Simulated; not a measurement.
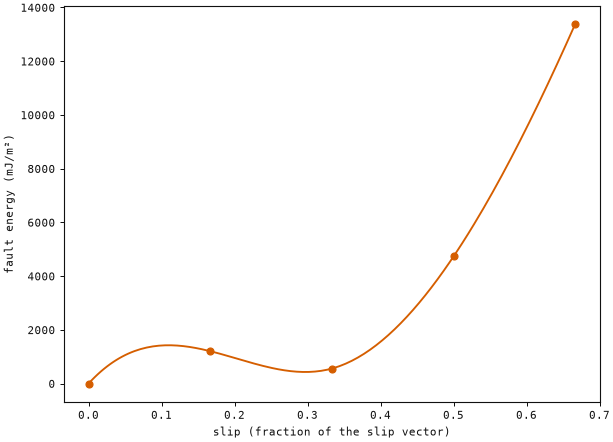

The plot gives the computed fault energy against slip.

Method: rigid slide of a crystal across a plane by tilting cell vector c, one fault a cell, unrelaxed, by plane-wave density functional theory with PAW datasets, free energies less that of the undisturbed cell; scalar-relativistic. Level: PBEsol, no spin polarisation.

Question: For which of these solids was it computed?
A. Au, Fm-3m (No. 225), 17.1 Å³/atom
B. TiAl₃, I4/mmm (No. 139), 15.6 Å³/atom
C. Hf₂S, P6_3/mmc (No. 194), 18.9 Å³/atom

Answer: C, Hf₂S: fault energy from 0.0 mJ/m² to 13383.5 mJ/m². The others give: TiAl₃, fault energy from 0.0 mJ/m² to 4235.3 mJ/m²; Au, fault energy from 0.0 mJ/m² to 1660.2 mJ/m².

For Au, limits of the calculation: reference crystal is not relaxed.

For Hf₂S, limits of the calculation: atoms far too close at some points of the scan.

Timing: 23 of the runs behind this (PBEsol single point; inputs of 6 to 16 atoms) needed 10 to 62 s of wall time each (median 20 s), on 2 threads of various AMD EPYC and Intel Xeon processors. The hosts were shared, so the times are rough. The program was a development build.
